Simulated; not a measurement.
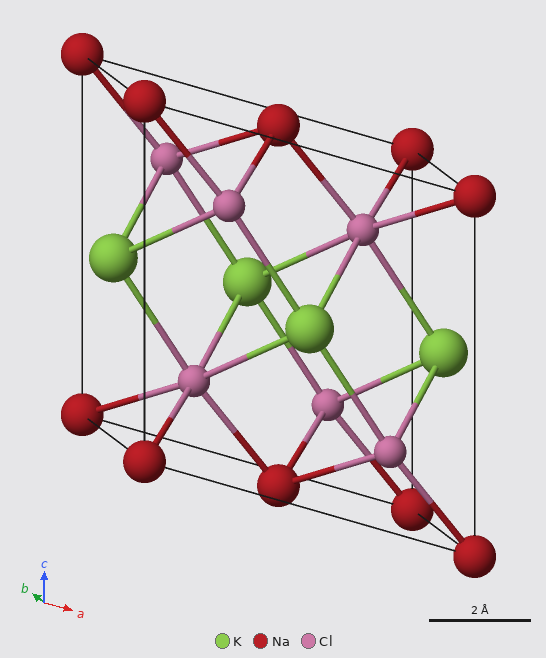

An orthographic ball-and-stick view of the structure, slightly off an axis. One conventional unit cell is outlined, and atoms on its boundary appear in each equivalent place.

Cell parameters: a = 7.25 Å, b = 4.36 Å, c = 7.35 Å, α = 90.00°, β = 109.19°, γ = 90.00°.

**Read off the composition.**

KNaCl2. The cell holds 2 K, 2 Na, 4 Cl, counting shared atoms by their share.

**State the lattice type.**

Base-centred monoclinic.

**Give the space group.**

C2/m (No. 12), with K on 2d, Na on 2a and Cl on 4i.

**What are the neighbours of Cl?**

Three K and three Na in a distorted octahedral arrangement (about 3.1 Å to K, 2.9 Å to Na).

**How far does the bonding extend?**

The bonds build a three-dimensional framework.

The starting point was a structure listed in the Materials Project. The cell was then strained or its atoms displaced on purpose. An electronic-structure calculation with the program was run on it.

The PBE single point behind this (4 atoms in its input) needed 5.7 s (wall time) on 4 threads of Arm Neoverse V1, with a peak memory of 0.57 GiB. The host was shared with other jobs. The program was a development build.
